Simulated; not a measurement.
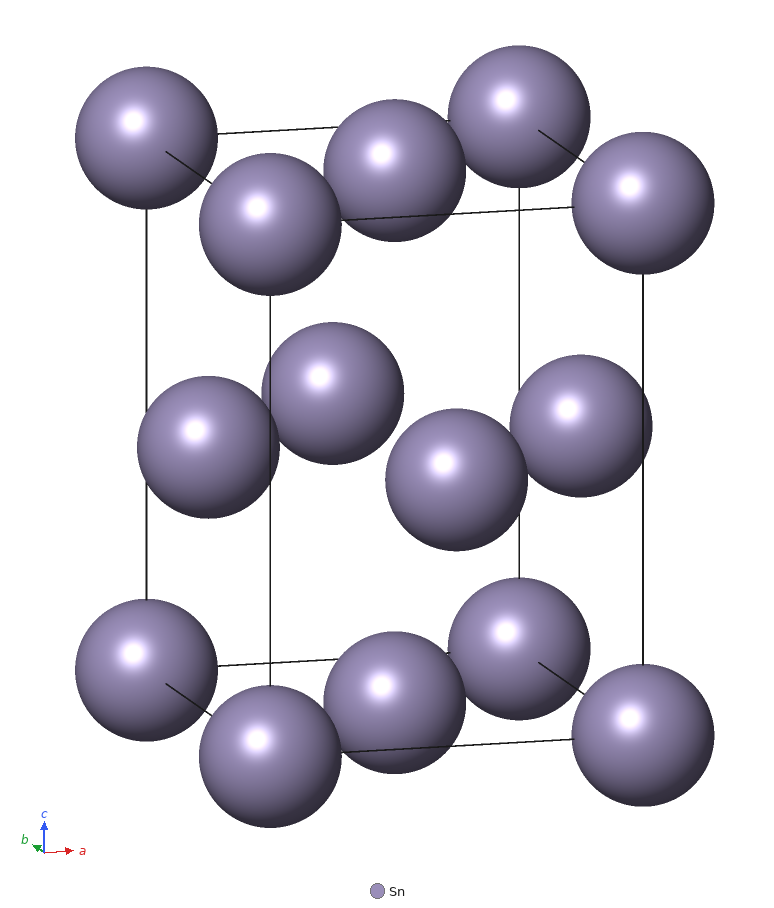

Drawn in the spheres-only manner and seen slightly off an axis. Lines trace the edges of the conventional unit cell.

Q: Count the atoms in the cell.

A: 4 (tin), counting shared atoms by their share.

Q: Which of the Bravais lattices applies?

A: Face-centred orthorhombic.

Q: What space-group symmetry does the structure have?

A: Fmmm (No. 69), with Sn on 4a.

Its origin is a structure as deposited in the Crystallography Open Database. The cell was then strained or its atoms displaced on purpose. An electronic-structure calculation with the program was run on it.

At this level of theory the cell isn't at rest (stretched, at -4 GPa), so its distances can differ from those at equilibrium, the more so the softer the solid.

The PBEsol single point behind this took 14 s (wall time) on one thread (processor not recorded). The program was a development build.
